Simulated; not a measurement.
System: Rh, space group P6_3/mmc (No. 194).

Starting cell:
```yaml
crystal:
  lattice:
    - [2.73098, 0.00000, 0.00000]
    - [-1.36549, 2.36510, 0.00000]
    - [0.00000, 0.00000, 4.42849]
  atoms:
    - { symbol: Rh, position: [0.66667, 0.33333, 0.75000] }
    - { symbol: Rh, position: [0.33333, 0.66667, 0.25000] }
```

Method: one atom of a crystal moved over a plane, all else fixed, by plane-wave density functional theory with PAW datasets, free energies less that of the undisturbed cell. Level: PBEsol, no spin polarisation.

- wave cutoff: 420 eV
- k mesh: 18×18×12
- occupations: Gaussian
- smearing width: 0.15 eV
- k shift: (0, 0, 0) (mesh steps)
- start: as given
- moved atom: 1
- direction 1: (0.7071, 0.7071, 0) (Cartesian unit vector)
- direction 2: (0, 0, 1) (Cartesian unit vector)

Predict the map of the energy change over displacement d2 and displacement d1. The grid: displacement d2 −0.2, −0.1, 0, 0.1, 0.2 Å; displacement d1 −0.2, −0.1, 0, 0.1, 0.2 Å.

At the origin the energy is lower than all eight neighbouring grid points, so a minimum lies at or close to the given structure. The energy change is least, 0.0000 eV/cell, at displacement d2 of 0 Å and displacement d1 of 0 Å, and largest, 0.2649 eV/cell, at displacement d2 of −0.2 Å and displacement d1 of 0.2 Å (and at equivalent points). Near the origin the softest direction lies along displacement d1; the curvature across the valley is 2.3 times that along it.

Energy change (eV/cell); rows displacement d1 (Å), columns displacement d2 (Å):
```csv
,-0.2,-0.1,0,0.1,0.2
-0.2,0.2561,0.1144,0.0682,0.1144,0.2561
-0.1,0.1959,0.0618,0.0183,0.0618,0.1959
0,0.1743,0.0428,0.0000,0.0428,0.1743
0.1,0.1970,0.0628,0.0192,0.0628,0.1970
0.2,0.2649,0.1218,0.0752,0.1218,0.2649
```

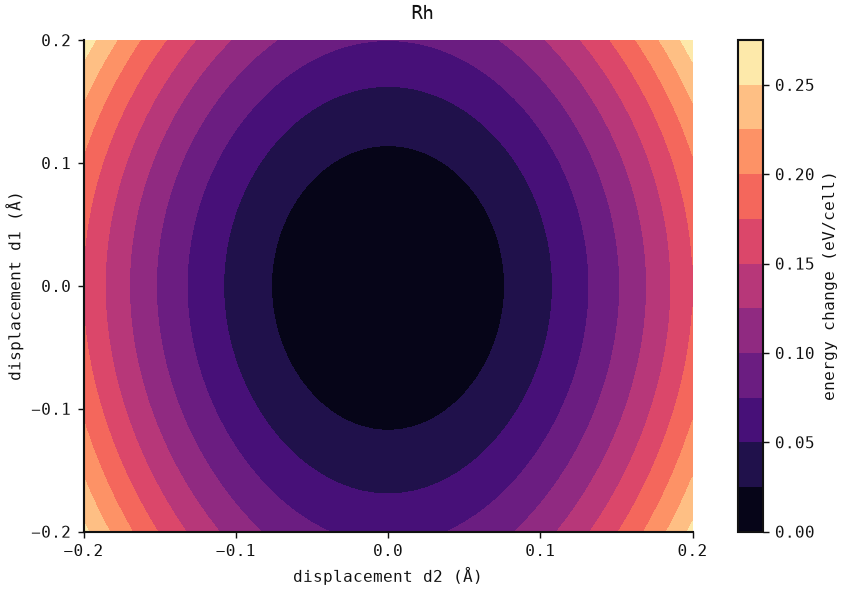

Note: reference crystal is not relaxed.

Time and hardware: 15 of the runs behind this (PBEsol single point; inputs of 2 atoms) needed 8.7 to 87 s of wall time each (median 47 s), on one thread of Arm Neoverse V1. Launch command: `dft run input.yaml --threads 1 --pin off --max-ram 2560MiB --backend cpu --events-out ev --progress --plain --runs-dir out`. The hosts were shared, and the program was a development build.
